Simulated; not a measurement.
# BaBiClO2: one candidate structure

Where does BaBiClO2 go from the start given, structure listed in a database for this formula (Cmcm, No. 63)?

Computed with an electronic-structure code (DFT PBE, scalar-relativistic, plane waves, PAW, unless a step's input says otherwise).

**1. The structure to begin with**

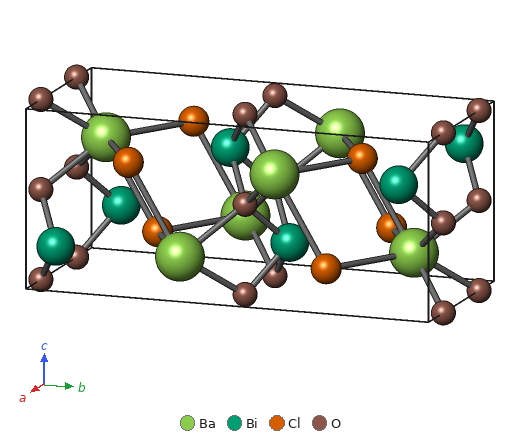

Start, viewed slightly off an axis; barium green, bismuth teal, chlorine orange, oxygen brown. Atoms on the faces are drawn again on the opposite ones. The cell drawn here is the conventional one.

Coordinates:

```cif
data_structure
_symmetry_space_group_name_H-M 'P 1'
_symmetry_Int_Tables_number 1
_cell_length_a 7.3360
_cell_length_b 7.3360
_cell_length_c 5.7839
_cell_angle_alpha 90.000
_cell_angle_beta 90.000
_cell_angle_gamma 131.775
_cell_volume 232.14
loop_
_atom_site_label
_atom_site_type_symbol
_atom_site_fract_x
_atom_site_fract_y
_atom_site_fract_z
_atom_site_occupancy
Ba1 Ba 0.61744 0.38256 0.25000 1
Ba2 Ba 0.38256 0.61744 0.75000 1
Bi1 Bi 0.92593 0.07407 0.25000 1
Bi2 Bi 0.07407 0.92593 0.75000 1
Cl1 Cl 0.25414 0.74586 0.25000 1
Cl2 Cl 0.74586 0.25414 0.75000 1
O1 O 0.77237 0.77237 0.00000 1
O2 O 0.22763 0.22763 0.00000 1
O3 O 0.77237 0.77237 0.50000 1
O4 O 0.22763 0.22763 0.50000 1
```

**2. Probe: one point at the start**

The input, input.yaml:

```yaml
crystal:
  lattice:
    - [2.997008, -6.695921, 0.0]
    - [2.997008, 6.695921, 0.0]
    - [0.0, 0.0, 5.78393]
  atoms:
    - { symbol: Ba, position: [0.617443, 0.382557, 0.25] }
    - { symbol: Ba, position: [0.382557, 0.617443, 0.75] }
    - { symbol: Bi, position: [0.925932, 0.074068, 0.25] }
    - { symbol: Bi, position: [0.074068, 0.925932, 0.75] }
    - { symbol: Cl, position: [0.254142, 0.745858, 0.25] }
    - { symbol: Cl, position: [0.745858, 0.254142, 0.75] }
    - { symbol: O, position: [0.772374, 0.772374, 0.0] }
    - { symbol: O, position: [0.227626, 0.227626, 0.0] }
    - { symbol: O, position: [0.772374, 0.772374, 0.5] }
    - { symbol: O, position: [0.227626, 0.227626, 0.5] }
basis:
  ecutwfc: 420
kpoints:
  mp_grid: { grid: [4, 4, 4] }
hamiltonian:
  xc: pbe
scf:
  occupations: { method: gaussian, width: 0.1 }
  lower_state_search: "off"
output:
  forces: true
  stress: true
  eigenvalues: true
```

Launch:

```sh
> dft run input.yaml --threads 1 --pin off --max-ram 2560MiB --backend cpu --events-out ev --progress --plain --runs-dir out
```

What it wrote:

```text
Warning: RAYON_NUM_THREADS=1 ignored (pool sized by the plan → 1); use --threads N
Engine: dft, x86_64-unknown-linux-gnu
Pseudopotentials: kind: paw
Pseudopotential: Ba, paw, valence charge 10, recommended cutoff 420 eV (normal), Ba.paw
Pseudopotential: Bi, paw, valence charge 15, recommended cutoff 420 eV (normal), Bi.paw
Pseudopotential: Cl, paw, valence charge 7, recommended cutoff 420 eV (normal), Cl.paw
Pseudopotential: O, paw, valence charge 6, recommended cutoff 420 eV (normal), O.paw
Functional definition: PBE
  parameter kappa = 0.804
  parameter beta = 0.06672455060314922
  exchange = pbe_x(kappa = kappa, mu = beta*pi^2/3)
  correlation = pbe_c(beta = beta)
Crystal: 10 atoms, lattice volume = 232.141 Å³
Basis set: ecut = 420 eV, 4527 PW (Γ), exchange–correlation on 100×100×80 points (8 copies of the dense FFT grid, shifted against one another)
Bands: 54, of which v1, the nominal top of the filled ones, is band 44 counted from 1 (43 counted from 0)
Symmetry: 8 space group operations
Space group: Cmcm (ITA 63), of the structure as read, at distance tolerance 6.1e-5 Å
k-points: 21 of 64
Non-local potential: Ba, projectors of the file, l = 0: 3, l = 1: 2, l = 2: 2, l = 3: 2
Non-local potential: Bi, projectors of the file, l = 0: 2, l = 1: 2, l = 2: 2, l = 3: 2
Non-local potential: Cl, projectors of the file, l = 0: 2, l = 1: 2, l = 2: 2
Non-local potential: O, projectors of the file, l = 0: 2, l = 1: 2, l = 2: 1
PAW form: soft (Blöchl's): semilocal exchange-correlation on the pseudo side does not see the compensation charge
PAW one-centre angular grid: Ba, 194 points (default); XC on 64 Gauss nodes
PAW one-centre angular grid: Bi, 590 points (default); XC on 64 Gauss nodes
PAW one-centre angular grid: Cl, 110 points (default); XC on 64 Gauss nodes
PAW one-centre angular grid: O, 110 points (default); XC on 64 Gauss nodes
Initial density: superposition of atomic densities (neutral atoms: chi_scale 0, normalization atom), corrected by the library's trained network
Initial wavefunctions: pseudopotential atomic-orbital guess
Functional: x = pbe(κ = 0.804, μ = 0.2195149727645171), c = pbe(β = 0.06672455060314922)
SCF iter   1: F=—  HF=-41131.228365 eV  |F-HF|=—  |Δ(HF+E_count)|=         —  Δρ=1.26e-3  dr2=3.67e-3  ethr=1.77e-3  ⟨swp⟩=9.7  Hψ=5802  notcnv=0
preconditioner: auto → Resta (q_TF=auto, 2.321 Å⁻¹)  ε∞=3.1  [insulator: Δε(μ)=3.217 eV  Ē_g=15.364 eV  σ=0.100 eV  W_gap=1.00  n_scr=46 (ndim 8)  ℏωp=22.3 eV  f_vac=0.012  D(μ)=0.00/eV (n_scr^D=0)  ε∞_Penn≈3.1]
SCF iter   2: F=—  HF=-41131.229606 eV  |F-HF|=—  |Δ(HF+E_count)|=   1.24e-3  Δρ=6.31e-4  dr2=1.03e-3  ethr=4.17e-6  ⟨swp⟩=2.0  Hψ=2195  notcnv=0
SCF iter   3: F=—  HF=-41131.229966 eV  |F-HF|=—  |Δ(HF+E_count)|=   3.61e-4  Δρ=3.56e-4  dr2=2.52e-4  ethr=1.17e-6  ⟨swp⟩=2.0  Hψ=1574  notcnv=0
automatic band count: iteration 3 solves 53 bands in place of 54: the levels show a gap, and the empty bands left out lie too high to hold charge; the band table lists the bands solved (type scf.n_extra_bands for more)
SCF iter   4: F=—  HF=-41131.230110 eV  |F-HF|=—  |Δ(HF+E_count)|=   1.44e-4  Δρ=1.55e-4  dr2=6.14e-5  ethr=2.86e-7  ⟨swp⟩=2.1  Hψ=1698  notcnv=0
SCF iter   5: F=—  HF=-41131.229877 eV  |F-HF|=—  |Δ(HF+E_count)|=   2.33e-4  Δρ=3.80e-5  dr2=3.47e-6  ethr=6.98e-8  ⟨swp⟩=2.0  Hψ=1426  notcnv=0
SCF iter   6: F=—  HF=-41131.229879 eV  |F-HF|=—  |Δ(HF+E_count)|=   2.55e-6  Δρ=8.59e-6  dr2=1.73e-7  ethr=3.95e-9  ⟨swp⟩=2.0  Hψ=1578  notcnv=0
SCF iter   7: F=-41131.229879 eV  HF=-41131.229879 eV  |F-HF|=9.71e-9  |Δ(HF+E_count)|=   2.06e-7  Δρ=1.76e-6  dr2=7.51e-9  ethr=1.14e-10  ⟨swp⟩=11.6  Hψ=5731  notcnv=0
SCF 1 converged in 7 iterations: F = -41131.229879 eV  dr2 = 7.51e-9
SCF converged after 7 iterations
Free energy (F): -41131.229879 eV
Harris-Foulkes:  -41131.229879 eV  (|F-HF|=9.71e-9)
Internal energy: -41131.229879 eV  (E = F + TS)
E sigma→0 (E₀):  -41131.229879 eV
Fermi energy:    7.790009 eV
--- Per-component energies (eV) ---
  E_band       = -403.478161
  E_kinetic    = 1960.943350
  E_local      = -6951.721373  (includes V_loc(G=0)·N_el)
  E_nonlocal   = 1491.583005
  E_hartree    = 2531.139480
  E_xc         = -1149.994620
  E_vxc        = -1182.504553  (∫ρ·V_xc dr)
  E_paw        = -33730.950947  (= ΣΔE_a)
  E_vpaw       = -784.067347  (= ΣTr[D̂ρ^β])
  E_aug_tail   = 0.008953  (compensation charges beyond the density's cutoff)
  E_ewald      = -5282.237728
  E_smearing   = -0.000000  (= −TS)
  E_closure    = -0.000000  (closes the sum)
  Σ components = -41131.229879   (vs F -41131.229879, Δ=0.00e0)
--- Forces (eV/Å), atoms counted from 1 ---
  atom   1  Ba     0.00000000     0.15824317     0.00000000
  atom   2  Ba     0.00000000    -0.15824317     0.00000000
  atom   3  Bi     0.00000000    -0.10576836     0.00000000
  atom   4  Bi     0.00000000     0.10576836     0.00000000
  atom   5  Cl     0.00000000    -0.01340726     0.00000000
  atom   6  Cl     0.00000000     0.01340726     0.00000000
  atom   7  O     -0.00209542     0.00000000     0.00000000
  atom   8  O      0.00209542     0.00000000    -0.00000000
  atom   9  O     -0.00209542     0.00000000    -0.00000000
  atom  10  O      0.00209542     0.00000000     0.00000000
  max |Σ_I F_I| component: 0.00e0 eV/Å
--- Stress (GPa, compression-positive) ---
       -0.810754       0.000000       0.000000
        0.000000      -0.614715       0.000000
        0.000000       0.000000      -0.672773
  P = ⅓ Tr σ = -0.6994 GPa (-6.994 kbar)
--- Band table (eV; the first three rows and the last of 21) ---
  k-point 0: bands = ["-19.2613", "-19.2127", "-15.6660", "-15.6372", "-15.5748", "-15.4657", "-15.4645", "-15.4616", "-15.4440", "-15.4345", "-15.3978", "-15.3936", "-11.2655", "-10.0811", "-10.0601", "-9.1996", "-7.4603", "-7.2829", "-4.5735", "-4.5426", "-4.4981", "-4.4580", "-4.4101", "-4.1880", "-3.4915", "-1.3937", "2.0468", "2.7843", "2.9299", "3.4259", "3.7298", "4.0201", "4.1384", "4.4336", "4.5485", "4.5591", "4.7188", "4.8557", "4.8560", "5.1999", "5.6133", "5.6428", "5.7199", "5.8611", "9.6751", "9.8275", "10.0861", "11.2778", "11.7447", "11.8294", "12.0568", "12.1290", "12.3826"]
  k-point 1: bands = ["-19.2537", "-19.2193", "-15.6543", "-15.6152", "-15.5900", "-15.4815", "-15.4619", "-15.4609", "-15.4599", "-15.4463", "-15.3919", "-15.3847", "-11.1139", "-10.2711", "-9.9632", "-9.3423", "-7.4453", "-7.3190", "-4.5818", "-4.5103", "-4.4814", "-4.4053", "-4.3856", "-4.2391", "-3.1903", "-1.6876", "2.4119", "2.7397", "2.8987", "3.3198", "4.0100", "4.1002", "4.1484", "4.2865", "4.3969", "4.6814", "4.7111", "4.8746", "4.8768", "5.1547", "5.2200", "5.4522", "5.6015", "5.8505", "9.9040", "10.1031", "10.3108", "10.9978", "11.1240", "11.9769", "12.2963", "12.4968", "12.6968"]
  k-point 2: bands = ["-19.2360", "-19.2360", "-15.6239", "-15.6239", "-15.5560", "-15.5560", "-15.4582", "-15.4582", "-15.4530", "-15.4530", "-15.3858", "-15.3858", "-10.7207", "-10.7207", "-9.6649", "-9.6649", "-7.3934", "-7.3934", "-4.5276", "-4.5276", "-4.3811", "-4.3811", "-4.3688", "-4.3688", "-2.4296", "-2.4296", "2.7327", "2.7327", "3.3515", "3.3515", "3.8841", "3.8841", "4.1802", "4.1802", "4.3234", "4.3234", "4.7163", "4.7163", "4.9675", "4.9675", "5.4969", "5.4969", "5.5778", "5.5778", "10.1848", "10.1848", "10.8968", "10.8968", "11.1474", "11.1474", "12.4449", "12.4449", "12.8189"]
  k-point 20: bands = ["-19.2359", "-19.2359", "-15.6238", "-15.6238", "-15.5559", "-15.5559", "-15.4580", "-15.4580", "-15.4530", "-15.4530", "-15.3860", "-15.3860", "-10.7240", "-10.7240", "-9.6656", "-9.6656", "-7.3998", "-7.3998", "-4.4562", "-4.4562", "-4.3998", "-4.3998", "-4.3657", "-4.3657", "-2.4826", "-2.4826", "2.8613", "2.8613", "3.4003", "3.4003", "3.7553", "3.7553", "4.1996", "4.1996", "4.2161", "4.2161", "4.6518", "4.6518", "5.0323", "5.0323", "5.4843", "5.4843", "5.5315", "5.5315", "10.1665", "10.1665", "11.1888", "11.1888", "11.1903", "11.1903", "12.1339", "12.1339", "12.9209"]
```

Run time: 13 s. Hardware: 1 thread of Intel Xeon Platinum 8559C (Emerald Rapids), shared host; peak memory 0.66 GiB.

From the probe: pressure -0.7 GPa, largest force 0.16 eV/Å, gap on this mesh 3.22 eV.

(Continued in part 2 of 3.)
